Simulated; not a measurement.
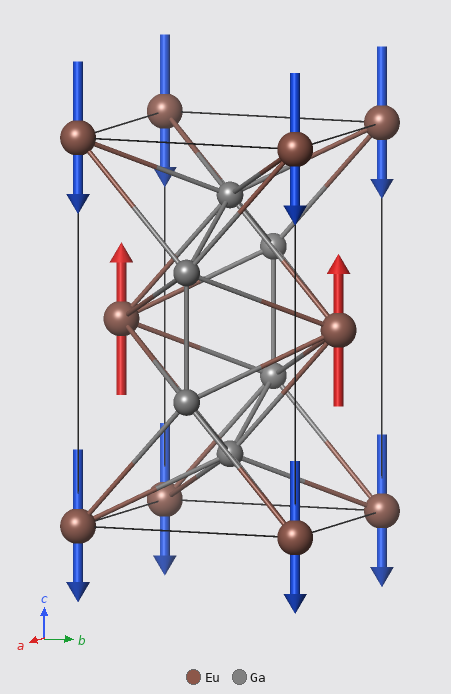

Shown here is a ball-and-stick view of the crystal, taken slightly off an axis. The lines enclose the cell (the run's own, in a reduced setting); boundary atoms appear with their images. Arrows are the site magnetic moments above 0.25 μB; longer means larger, and red and blue are up and down (without spin-orbit coupling the axis itself is arbitrary).

This is the lowest state found for EuGa2. Method used: DFT, PAW plane waves, r2SCAN. It ran with plane-wave cutoff 500 eV, k-points about 0.28 Å⁻¹ apart, Gaussian smearing of 0.038 eV, collinear spins.

Q: Classify the order and state the moments.

A: Antiferromagnetic (within this cell). Site moments: 1 Eu +6.8 μB and 1 Eu −6.8 μB. The net spin moment of the whole cell is 0.0 μB.

This is a structure as deposited in the Crystallography Open Database, scaled to 99.1 % of the listed volume, not relaxed. A calculation with the program used it as input.

Timing: the run behind this (6 atoms in its input) took 8 min (wall time) on one thread (processor not recorded). The program was a development build.
